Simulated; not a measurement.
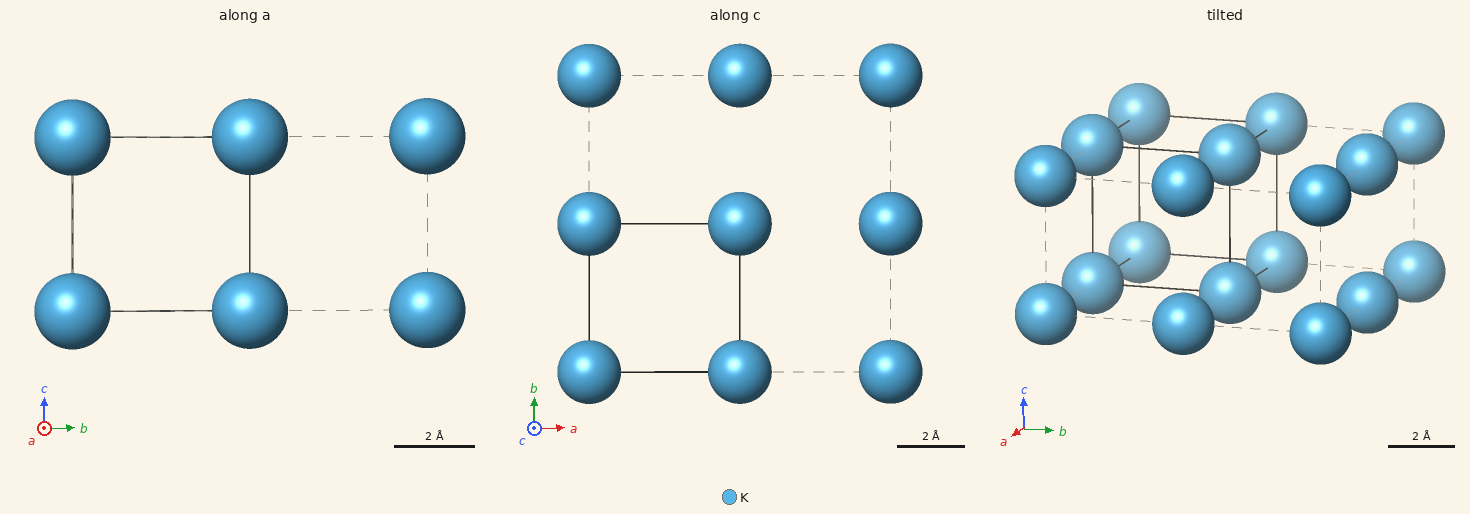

This spheres-only model is shown along the a axis, along the c axis and slightly off an axis. Shown are 2×2×1 repeats of the unit cell, one of them outlined in solid lines. Cell: a = 4.534 Å, b = 4.457 Å, c = 4.366 Å, α = 89.79°, β = 89.35°, γ = 89.94°.

In words:

The element is potassium. Strictly the space group is P-1 (No. 2, within 0.01 Å). It is a distorted form of a primitive cubic structure, space group Pm-3m (No. 221) within 0.25 Å: simple cubic (α-Po type). The cell holds one atom. The K atoms are each bonded to six K in an octahedral arrangement at about 4.4 to 4.5 Å.

Origin of the cell: a structure listed in the Materials Project. The cell was then strained or its atoms displaced on purpose. A calculation with the program used it as input.

Time and hardware: the PBEsol single point behind this needed 19 s of wall time on one thread (processor not recorded). The program was a development build.
